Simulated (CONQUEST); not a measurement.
## A series of single points on ScAl3

System: ScAl3 (4 atoms in the cell).
Method: Kohn-Sham DFT of a periodic cell, LDA, PseudoDojo NC LDA, no spin polarisation (CONQUEST 1.3).

The 7 runs differ only in the geometry, by an even scaling of the cell at fixed fractional positions. The structure derives from a Materials Project entry.

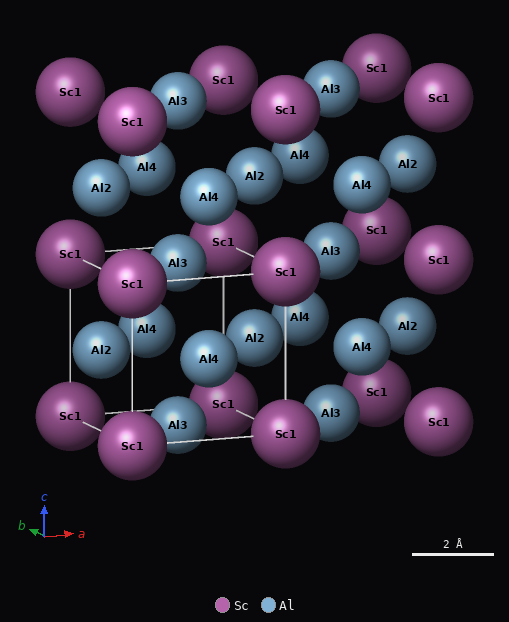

Figure 1. The structure of run 4 (spheres-only view of the cell of the calculation, repeated 2 × 1 × 2, seen slightly off an axis; atoms are numbered from 1 in the order of the input). An atom can appear more than once, as a periodic image.

**Input of run 4**
```
IO.Title ScAl3
IO.Coordinates coords.dat
IO.FractionalAtomicCoords T
IO.Iprint 2
IO.Iprint_init 1
General.NumberOfSpecies 2
General.PseudopotentialType hamann
AtomMove.TypeOfRun static
AtomMove.FullStress T
Grid.PointsAlongX 48
Grid.PointsAlongY 48
Grid.PointsAlongZ 48
DM.SolutionMethod diagon
Diag.MPMesh T
Diag.GammaCentred T
Diag.MPMeshX 5
Diag.MPMeshY 5
Diag.MPMeshZ 5
Diag.kT 0.00183747
minE.SCTolerance 1e-6
SC.MaxIters 100
IO.AtomChargeOutput T
%block ChemicalSpeciesLabel
1 44.960 Sc
2 26.980 Al
%endblock
```

Command:
```bash
OMP_NUM_THREADS=1 Conquest
```

Lattice vectors (Å) and fractional positions of run 4:
```
   4.087807    0.000000    0.000000
   0.000000    4.087807    0.000000
   0.000000    0.000000    4.087807
Sc  0.000000  0.000000  0.000000
Al  0.000000  0.500000  0.500000
Al  0.500000  0.500000  0.000000
Al  0.500000  0.000000  0.500000
```

Run 2 has the same physical settings and fractional positions; its lattice vectors (Å) are:
```
   4.032559    0.000000    0.000000
   0.000000    4.032559    0.000000
   0.000000    0.000000    4.032559
```

**Results, with one run withheld**

| run | volume per atom (Å³) | free energy per atom, from the lowest run given (meV) | pressure (GPa) |
| --- | --- | --- | --- |
| 1 | 16.052 | 3.03 | 2.76 |
| 2 | 16.394 | ? | ? |
| 3 | 16.735 | 0.00 | −1.35 |
| 4 | 17.077 | 4.24 | −2.51 |
| 5 | 17.419 | 11.18 | −4.01 |
| 6 | 17.760 | 21.28 | −5.44 |
| 7 | 18.102 | 34.38 | −6.67 |

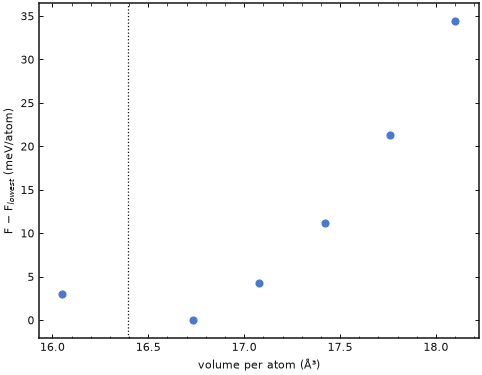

Figure 2. Free energy per atom of the runs given; the dotted line marks run 2.

Estimate the energy of run 2 from the others.

A cubic polynomial in V^(−2/3) (the Birch–Murnaghan form), fitted to the 6 runs given, misses them by at most 0.19 meV per atom. With x = V^(−2/3) − 0.15026 Å⁻², it reads F = 5.6599 − 3230.4 x + 4.2632e+05 x² − 1.9099e+06 x³ (meV per atom). At run 2 it gives −0.31 meV per atom, and the run itself gives −0.70. The slope of the fit gives a pressure −dF/dV of 0.65 GPa there, and the run prints 0.75 GPa. The two needn't agree exactly: the fit is approximate, and the printed stress carries an error of its own. The fit has its minimum at 16.523 Å³ per atom, where V d²F/dV² gives 82.8 GPa: the bulk modulus at this level, since symmetry fixes the shape and the positions.

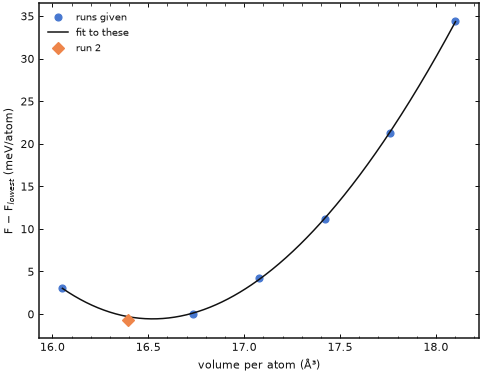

Figure 3. The fit and the withheld run.

**Some lines of the output (run 2)**
```
[...]
          DFT Total Energy                 :       -55.498409205610926 Ha
          Free Energy (E-TS)               :       -55.500333970177387 Ha
          DFT Total Energy                 :       -55.499349762276708 Ha
          Free Energy (E-TS)               :       -55.500116295806734 Ha
          DFT Total Energy                 :       -55.499088880974902 Ha
          Free Energy (E-TS)               :       -55.499982217049379 Ha
          DFT Total Energy                 :       -55.499473797325024 Ha
          Free Energy (E-TS)               :       -55.499976691658738 Ha
          DFT Total Energy                 :       -55.499476253571601 Ha
          Free Energy (E-TS)               :       -55.499976963422945 Ha
          DFT Total Energy                 :       -55.499476547306656 Ha
      | Free Energy as E-TS      =       -55.499976963422945 Ha
      |* DFT total energy        =       -55.499476547306656 Ha
    force: Average pressure:      0.75120449 GPa
```

Notes: With a small basis of atomic orbitals these values can differ much from converged plane-wave results.

Cost: 7 timed runs behind this (LDA equation of state) needed 66 to 79 s of wall time each (median 67 s), on one thread of Intel Xeon Platinum 8488C (Sapphire Rapids). The hosts were shared with other jobs, which can slow a run.
